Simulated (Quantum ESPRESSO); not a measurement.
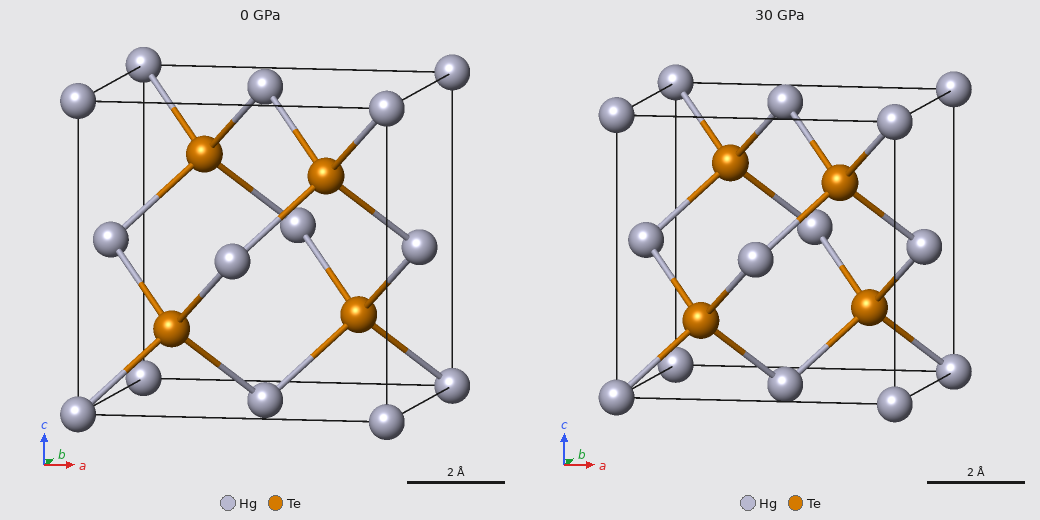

HgTe, zinc blende type, space group F-43m (No. 216), relaxed (cell and atoms) under a series of hydrostatic pressures; the conventional cell is drawn at the lowest and the highest, to one scale (sticks follow a distance rule). The start was a structure as deposited in the Crystallography Open Database.

Alike in all runs: Quantum ESPRESSO 7.5; functional PBEsol; potentials GBRV 1.5 PBEsol; cutoff 707 eV; k mesh 7 × 7 × 7 on the run's cell of 2 atoms; occupations fermi-dirac, width 0.05 eV; no spin polarisation; no spin-orbit coupling.

```tsv
pressure (GPa)	volume (Å³/atom)	a (Å)
0.0	34.757	6.527
2.0	33.311	6.435
5.0	31.679	6.328
10.0	29.717	6.195
20.0	?	?
30.0	25.435	5.882
```

> What equation of state do the given rows imply, and what volume does it predict for the missing row?

The fit gives V0 = 34.75 Å³/atom, B0 = 43 GPa and B0′ = 5.2, which puts the volume at 20.0 GPa at 27.15 Å³/atom. The run gave volume 27.149 Å³/atom; a 6.011 Å.

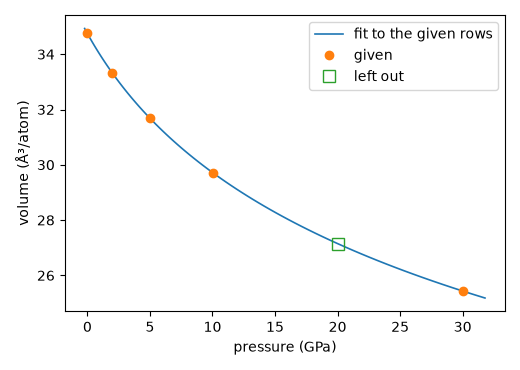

Volume against pressure, with the fit. The structure was kept in its own symmetry, so a change to another phase within this range wouldn't be seen.

Caveat: spin-orbit coupling is left out, which matters for Hg, if less for volumes and forces than for levels.

Timing: 6 timed runs behind this (PBEsol cell relaxation; inputs of 2 atoms) took 44 to 68 s of wall time each (median 63 s), on 2 MPI ranks of Arm Neoverse V2. Launch command: `OMP_NUM_THREADS=1 mpirun -n 2 pw.x -nk 2 -in pw.in > pw.out`. The hosts were shared with other jobs.
